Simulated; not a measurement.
System: Pt.

Input

```
crystal:
  lattice:
    - [-0.058737, 1.9579, 1.9579]
    - [1.9579, -0.058737, 1.9579]
    - [1.899163, 1.899163, 0.0]
  atoms:
    - { symbol: Pt, position: [0.0, 0.0, 0.0] }
basis:
  ecutwfc: 420
kpoints:
  mp_grid: { grid: [20, 20, 20] }
hamiltonian:
  xc: pbesol
scf:
  occupations: { method: gaussian, width: 0.15 }
output:
  forces: true
  stress: true
  eigenvalues: true
  write_density: true
  write_potential: true
  elf: true
  volumetric_format: npy
```

Launched as:

```sh
dft run input.yaml --threads 1 --pin off --max-ram 2560MiB --backend cpu --events-out ev --progress --plain --runs-dir out
```

Below, planes, directions and counts refer to the conventional cell (a = 2.69 Å, b = 2.85 Å, c = 3.92 Å, α = 90.00°, β = 90.00°, γ = 90.00°).

Space group Immm; changed on purpose from its base cell (strain -0.0600 x Voigt [0, 0, 0, 0, 0, 1], atoms carried along).

Theory: DFT PBEsol, scalar-relativistic, plane waves, PAW.

Predict the valence pseudo-density and electron localisation function between the atoms.

Answer. Pt–Pt (2.77 Å): ρ at the midpoint is about 0.38 e/Å³; the ELF is about 0.30 at the midpoint (no localised pair shows between them).
Pt–Pt (2.85 Å): ρ at the midpoint is about 0.33 e/Å³; the ELF is about 0.25 at the midpoint (no shared electron pair shows on this line).

Does the calculation give a band gap?

Answer. It has no gap at the Fermi level at this level of theory.

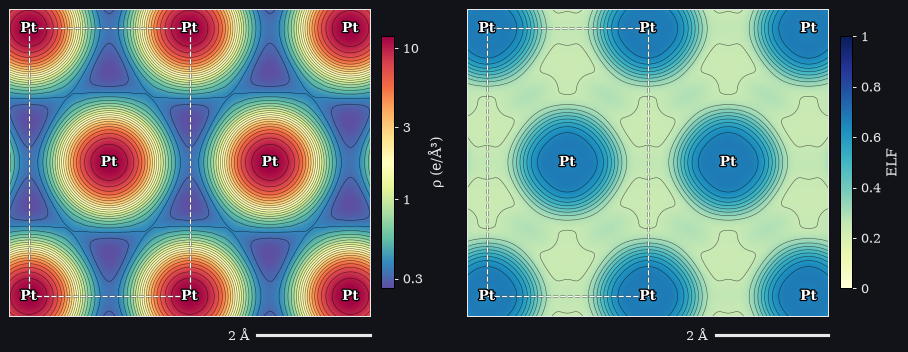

Computed valence pseudo-density and electron localisation function on the (101̄) plane of the conventional cell, in this order. 

Core electrons are frozen (PAW), and the valence fields are smoothed inside the atomic spheres.

Time and hardware: the PBEsol single point behind this took 17 s of wall time on one thread of Intel Xeon Platinum 8259CL (Skylake/Cascade Lake), with a peak memory of 0.5 GiB. The host was shared, so the time is rough. The program was a development build.
